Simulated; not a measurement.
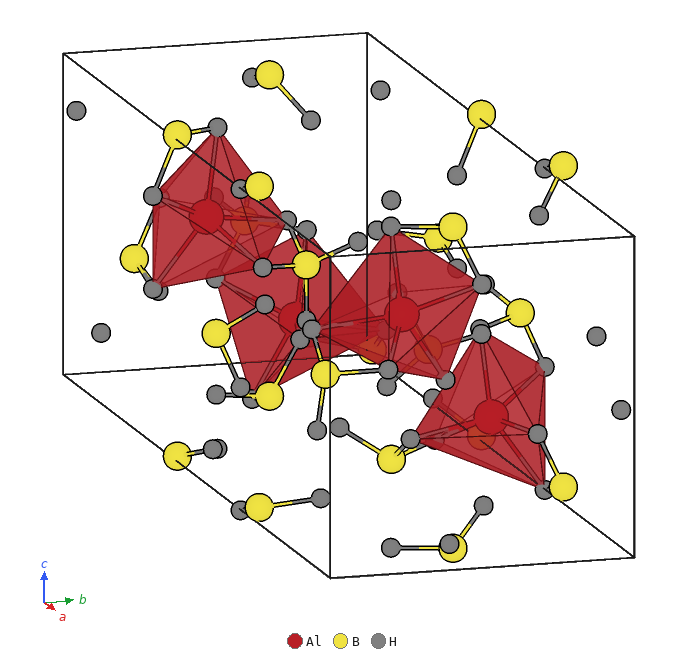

The image is a polyhedral drawing of a crystal, viewed slightly off an axis. The box is the conventional unit cell; atoms on or close to its faces, edges and corners are drawn wherever they repeat. A few atoms beyond the faces are included.

Edges and angles: a = 18.00 Å, b = 6.09 Å, c = 6.34 Å, α = 90.00°, β = 90.00°, γ = 90.00°.

The composition is AlB3H12.

Question: What is B bonded to?

Answer: Each B has four H in a distorted tetrahedral arrangement at about 1.2 to 1.3 Å.

Question: What does the coordination shell of Al look like?

Answer: Six H at about 1.8 Å.

Question: Is the bonded network molecular, chain-like, layered or three-dimensional?

Answer: The bonds build separate AlB3H12 groups.

Origin of the cell: a structure listed in the Materials Project. Earlier steps of the study may have refined or changed the cell and positions. An electronic-structure calculation with the program was run on it.

Run time: the run behind this (64 atoms in its input) took 5.1 min of wall time on one thread of Arm Neoverse V1. The command was `dft run input.yaml --threads 1 --pin off --max-ram 2560MiB --backend cpu --events-out ev --progress --plain --runs-dir out`. The host was shared, and the program was a development build.
